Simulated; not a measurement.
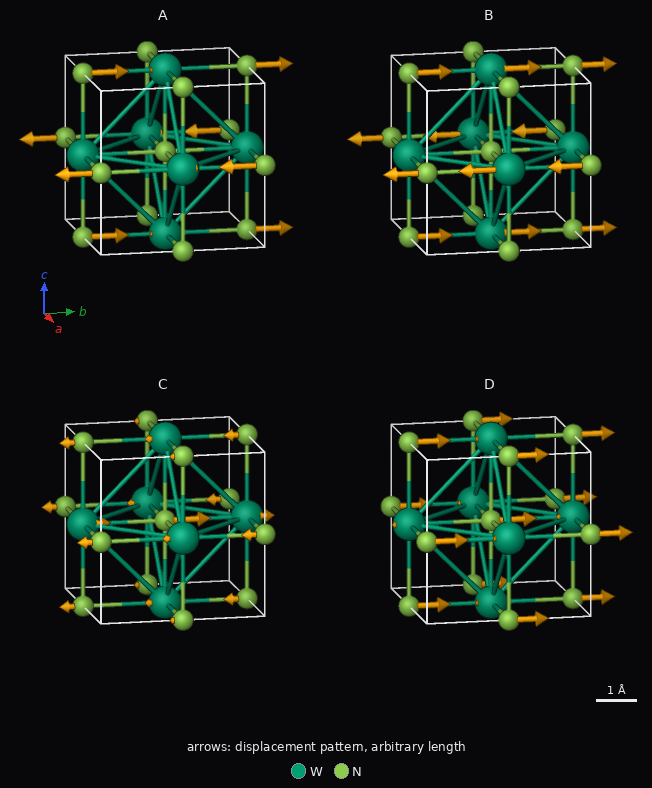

Four optical modes of crystalline W₃N₄ at 1.02 times its rest volume at the zone centre, in no order (one member of each degenerate set). Displacements are drawn as orange arrows; their common scale and sign are arbitrary. Style: ball-and-stick. Shown: the cell of the calculation, slightly off an axis.

These are results of DFT PBEsol, scalar-relativistic, plane waves, PAW, not measurements. (plane-wave cutoff 420 eV; k-point mesh 8 × 8 × 8; occupations fermi dirac; smearing width 0.15 eV; no spin polarisation)

The frequencies depend somewhat on the k-mesh and the smearing.

Q: Rank the modes by frequency, softest first.

A: C (307i cm⁻¹), B (93i cm⁻¹), D (298 cm⁻¹), A (407 cm⁻¹). C, T₁u: All motion is along b; the kinetic energy is shared as W 70 %, N 30 %. B, T₂u: The N (1b) atoms stay at rest; all motion is along b; atoms of one kind move against one another, with no net shift of any sublattice; it mainly bends the W–W, N–W bonds; the kinetic energy is shared as W 94 %, N 6 %. D, T₁u: The N (1b) and N (3d) sublattices move against the W sublattice, along b; it stretches short N–W bonds (2.10 Å); the kinetic energy is shared as N 91 %, W 9 %. A, T₂u: The N (1b) atoms stay at rest; all motion is along b; atoms of one kind move against one another, with no net shift of any sublattice; it stretches short N–W bonds (2.10 Å); the kinetic energy is shared as N 94 %, W 6 %. The crystal is metallic in this run.

Timing: the PBEsol phonon run behind this took 2 min of wall time on 2 threads of Arm Neoverse V1, with a peak memory of 1.3 GiB. Command: `dft run input.yaml --threads 2 --pin off --max-ram 7168MiB --backend cpu --events-out ev --progress --plain --runs-dir out`. The host was shared, and the program was a development build.
